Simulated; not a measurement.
## Two runs on WSe2

System: WSe2 (P-6m2, 3 atoms in the cell).
Method of run 1: DFT r2SCAN, scalar-relativistic, plane waves, PAW, no spin polarisation.

The structure derives from a Materials Project entry. Text and figures count atoms from 1; the logs count them from 0 in places.

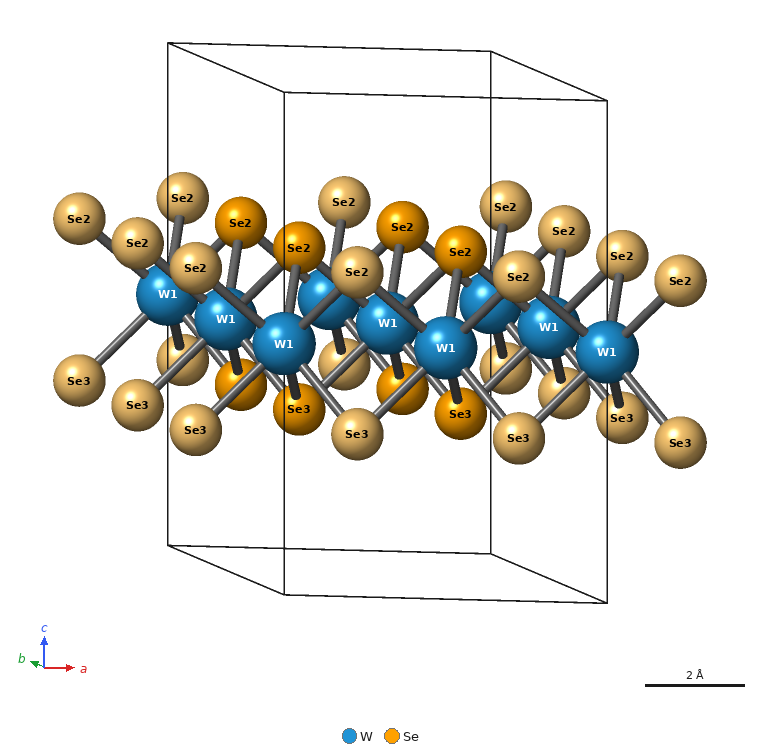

Fig. 1: The input geometry (ball-and-stick view of the 2 × 2 repeat of the cell, with the vacuum cut short, seen slightly off an axis; neighbours outside the cell are drawn fainter; atoms are numbered from 1 in the order of the input).

## The input, run 1
```yaml
crystal:
  lattice:
    - [3.3179375931, 0.0, 0.0]
    - [-1.6589687966, 2.8734182438, 0.0]
    - [0.0, 0.0, 16.65814242]
  atoms:
    - { symbol: W, position: [0.0, 0.0, 0.0] }
    - { symbol: Se, position: [0.3333333333, 0.6666666667, 0.09978652] }
    - { symbol: Se, position: [0.3333333333, 0.6666666667, 0.90021348] }
basis:
  ecutwfc: 500
kpoints:
  mp_grid: { grid: [9, 9, 2] }
hamiltonian:
  xc: r2scan
scf:
  occupations: { method: gaussian, width: 0.05 }
output:
  forces: true
  stress: true
  eigenvalues: true
```

Launched with:
```bash
dft run input.yaml --threads 1 --pin off --max-ram 1228MiB --backend cpu --events-out ev --progress --plain --runs-dir out
```

Hardware: 1 thread of an Arm (aarch64) CPU, shared host.

## Output, shortened to warnings, some set-up lines, iterations and results (run 1)
```
Basis set: ecut = 500 eV, 3973 PW (Γ), exchange–correlation on 100×100×500 points (64 copies of the dense FFT grid, shifted against one another)
Symmetry: 12 space group operations
k-points: 24 of 162 (time reversal used)
Initial density: superposition of atomic densities (neutral atoms: chi_scale 0, normalization atom), corrected by the library's trained network
[...]
SCF iter   1: F=—  HF=-21355.278882 eV  |F-HF|=—  |Δ(HF+E_count)|=         —  Δρ=3.49e-3  dr2=1.04e-2  dr2_τ=4.36e-2  ethr=1.77e-3  ⟨swp⟩=8.5  Hψ=3184  notcnv=0
SCF iter   2: F=—  HF=-21355.337452 eV  |F-HF|=—  |Δ(HF+E_count)|=   5.86e-2  Δρ=2.22e-3  dr2=2.92e-3  dr2_τ=5.40e-4  ethr=2.26e-5  ⟨swp⟩=3.0  Hψ=1672  notcnv=0  defer=24
SCF iter   3: F=—  HF=-21355.341732 eV  |F-HF|=—  |Δ(HF+E_count)|=   4.28e-3  Δρ=1.04e-3  dr2=1.23e-3  dr2_τ=9.32e-5  ethr=6.34e-6  ⟨swp⟩=2.1  Hψ=940  notcnv=0
SCF iter   4: F=—  HF=-21355.343073 eV  |F-HF|=—  |Δ(HF+E_count)|=   1.34e-3  Δρ=3.44e-4  dr2=5.37e-4  dr2_τ=4.20e-5  ethr=2.68e-6  ⟨swp⟩=2.2  Hψ=977  notcnv=0
SCF iter   5: F=—  HF=-21355.343011 eV  |F-HF|=—  |Δ(HF+E_count)|=   6.15e-5  Δρ=7.18e-5  dr2=1.42e-5  dr2_τ=2.35e-7  ethr=1.17e-6  ⟨swp⟩=2.0  Hψ=790  notcnv=0
SCF iter   6: F=—  HF=-21355.343033 eV  |F-HF|=—  |Δ(HF+E_count)|=   2.14e-5  Δρ=1.67e-5  dr2=7.03e-7  dr2_τ=2.98e-8  ethr=3.09e-8  ⟨swp⟩=2.2  Hψ=868  notcnv=0
SCF iter   7: F=-21355.343035 eV  HF=-21355.343034 eV  |F-HF|=1.80e-7  |Δ(HF+E_count)|=   1.75e-6  Δρ=4.69e-6  dr2=6.77e-8  dr2_τ=1.80e-9  ethr=2.17e-10  ⟨swp⟩=6.5  Hψ=3785  …
SCF 1 converged in 7 iterations: F = -21355.343035 eV  dr2 = 6.77e-8
SCF converged after 7 iterations
Free energy (F): -21355.343035 eV
Harris-Foulkes:  -21355.343034 eV  (|F-HF|=1.80e-7)
Internal energy: -21355.343035 eV  (E = F + TS)
E sigma→0 (E₀):  -21355.343035 eV
Fermi energy:    2.295702 eV
--- Per-component energies (eV) ---
  E_band       = -1387.276845
  E_kinetic    = 689.513547
  E_local      = -32078.787387  (includes V_loc(G=0)·N_el)
  E_nonlocal   = -1188.304447
  E_hartree    = 15679.470255
  E_xc         = -446.034236
  E_vxc        = -472.161074  (∫ρ·V_xc dr)
  E_paw        = -12443.741225  (= ΣΔE_a)
  E_vpaw       = 279.557740  (= ΣTr[D̂ρ^β])
  E_aug_tail   = -0.000477  (compensation charges beyond the density's cutoff)
  E_vtau       = 24.003300  (kinetic-family band-sum trace: ∫τ·v_τ [+ j·A + Jᵃ·Aᵃ] dr)
  E_ewald      = 8436.658425
  E_core_change = -4.117489  (= ΣΔE_core)
  E_smearing   = -0.000000  (= −TS)
  E_closure    = 0.000000  (closes the sum)
  Σ components = -21355.343035   (vs F -21355.343035, Δ=0.00e0)
--- Forces (eV/Å), atoms counted from 1 ---
  atom   1  W      0.00000000    -0.00000000     0.00000000
  atom   2  Se    -0.00000000     0.00000000    -0.04668157
  atom   3  Se    -0.00000000     0.00000000     0.04668157
  max |Σ_I F_I| component: 1.62e-17 eV/Å
--- Stress (GPa, compression-positive) ---
       -0.156144       0.000000      -0.000000
        0.000000      -0.156144       0.000000
       -0.000000       0.000000      -0.156525
  P = ⅓ Tr σ = -0.1563 GPa (-1.563 kbar)
```

The input of run 2 differs as follows (lines with − go, lines with + come):
```diff
-  mp_grid: { grid: [9, 9, 2] }
+  mp_grid: { grid: [12, 12, 2] }
```

What does this change do to the results?

The free energy of run 2 is 0.05 meV per atom lower, which measures how much it depends on this numerical setting. The number of SCF iterations is the same. The irreducible k-points go from 24 to 38.

## Output, shortened to warnings, some set-up lines, iterations and results (run 2)
```
Basis set: ecut = 500 eV, 3973 PW (Γ), exchange–correlation on 100×100×500 points (64 copies of the dense FFT grid, shifted against one another)
Symmetry: 12 space group operations
k-points: 38 of 288 (time reversal used)
Initial density: superposition of atomic densities (neutral atoms: chi_scale 0, normalization atom), corrected by the library's trained network
[...]
SCF iter   1: F=—  HF=-21355.279074 eV  |F-HF|=—  |Δ(HF+E_count)|=         —  Δρ=3.49e-3  dr2=1.04e-2  dr2_τ=4.37e-2  ethr=1.77e-3  ⟨swp⟩=8.4  Hψ=5064  notcnv=0
SCF iter   2: F=—  HF=-21355.337595 eV  |F-HF|=—  |Δ(HF+E_count)|=   5.85e-2  Δρ=2.22e-3  dr2=2.91e-3  dr2_τ=5.40e-4  ethr=2.27e-5  ⟨swp⟩=3.0  Hψ=2664  notcnv=0  defer=38
SCF iter   3: F=—  HF=-21355.341871 eV  |F-HF|=—  |Δ(HF+E_count)|=   4.28e-3  Δρ=1.04e-3  dr2=1.23e-3  dr2_τ=9.29e-5  ethr=6.32e-6  ⟨swp⟩=2.1  Hψ=1492  notcnv=0
SCF iter   4: F=—  HF=-21355.343213 eV  |F-HF|=—  |Δ(HF+E_count)|=   1.34e-3  Δρ=3.43e-4  dr2=5.34e-4  dr2_τ=4.20e-5  ethr=2.67e-6  ⟨swp⟩=2.2  Hψ=1544  notcnv=0
SCF iter   5: F=—  HF=-21355.343151 eV  |F-HF|=—  |Δ(HF+E_count)|=   6.14e-5  Δρ=7.15e-5  dr2=1.41e-5  dr2_τ=2.35e-7  ethr=1.16e-6  ⟨swp⟩=2.0  Hψ=1248  notcnv=0
SCF iter   6: F=—  HF=-21355.343172 eV  |F-HF|=—  |Δ(HF+E_count)|=   2.05e-5  Δρ=1.67e-5  dr2=6.91e-7  dr2_τ=3.05e-8  ethr=3.06e-8  ⟨swp⟩=2.2  Hψ=1377  notcnv=0
SCF iter   7: F=-21355.343174 eV  HF=-21355.343173 eV  |F-HF|=1.76e-7  |Δ(HF+E_count)|=   1.79e-6  Δρ=4.65e-6  dr2=6.60e-8  dr2_τ=1.77e-9  ethr=2.17e-10  ⟨swp⟩=6.3  Hψ=6030  …
SCF 1 converged in 7 iterations: F = -21355.343174 eV  dr2 = 6.60e-8
SCF converged after 7 iterations
Free energy (F): -21355.343174 eV
Harris-Foulkes:  -21355.343173 eV  (|F-HF|=1.76e-7)
Internal energy: -21355.343174 eV  (E = F + TS)
E sigma→0 (E₀):  -21355.343174 eV
Fermi energy:    2.295703 eV
--- Per-component energies (eV) ---
  E_band       = -1387.275703
  E_kinetic    = 689.512322
  E_local      = -32078.786742  (includes V_loc(G=0)·N_el)
  E_nonlocal   = -1188.304309
  E_hartree    = 15679.470396
  E_xc         = -446.034087
  E_vxc        = -472.160960  (∫ρ·V_xc dr)
  E_paw        = -12443.741212  (= ΣΔE_a)
  E_vpaw       = 279.557629  (= ΣTr[D̂ρ^β])
  E_aug_tail   = -0.000477  (compensation charges beyond the density's cutoff)
  E_vtau       = 24.003337  (kinetic-family band-sum trace: ∫τ·v_τ [+ j·A + Jᵃ·Aᵃ] dr)
  E_ewald      = 8436.658425
  E_core_change = -4.117489  (= ΣΔE_core)
  E_smearing   = -0.000000  (= −TS)
  E_closure    = -0.000000  (closes the sum)
  Σ components = -21355.343174   (vs F -21355.343174, Δ=0.00e0)
--- Forces (eV/Å), atoms counted from 1 ---
  atom   1  W      0.00000000    -0.00000000     0.00000000
  atom   2  Se     0.00000000     0.00000000    -0.04710043
  atom   3  Se     0.00000000     0.00000000     0.04710043
  max |Σ_I F_I| component: 3.01e-17 eV/Å
--- Stress (GPa, compression-positive) ---
       -0.155817       0.000000      -0.000000
        0.000000      -0.155817       0.000000
       -0.000000       0.000000      -0.157924
  P = ⅓ Tr σ = -0.1565 GPa (-1.565 kbar)
```

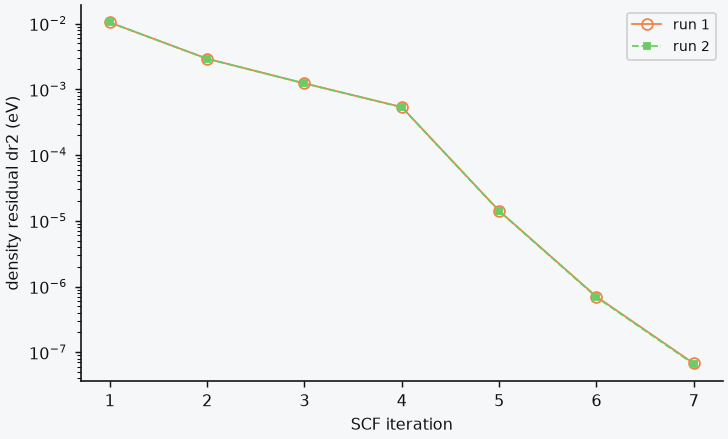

Fig. 2: Convergence of the two runs: density residual dr2 against the SCF iteration. Run 1 takes 7 iterations in all, and run 2 takes 7.

## The two runs side by side

| quantity | run 1 | run 2 |
| --- | --- | --- |
| outcome | converged | converged |
| free energy per atom (eV) | −7118.4477 | −7118.4477 |
| gap on the mesh (eV) | 1.64 | 1.64 |
| pressure (GPa) | −0.16 | −0.16 |
| largest force (eV/Å) | 0.047 | 0.047 |
| SCF iterations | 7 | 7 |
| irreducible k-points | 24 | 38 |
| plane waves at Γ | 3973 | 3973 |
| wall time (shared host) | 19 s | 27 s |

For both runs: Spin–orbit coupling is left out, which matters for W.
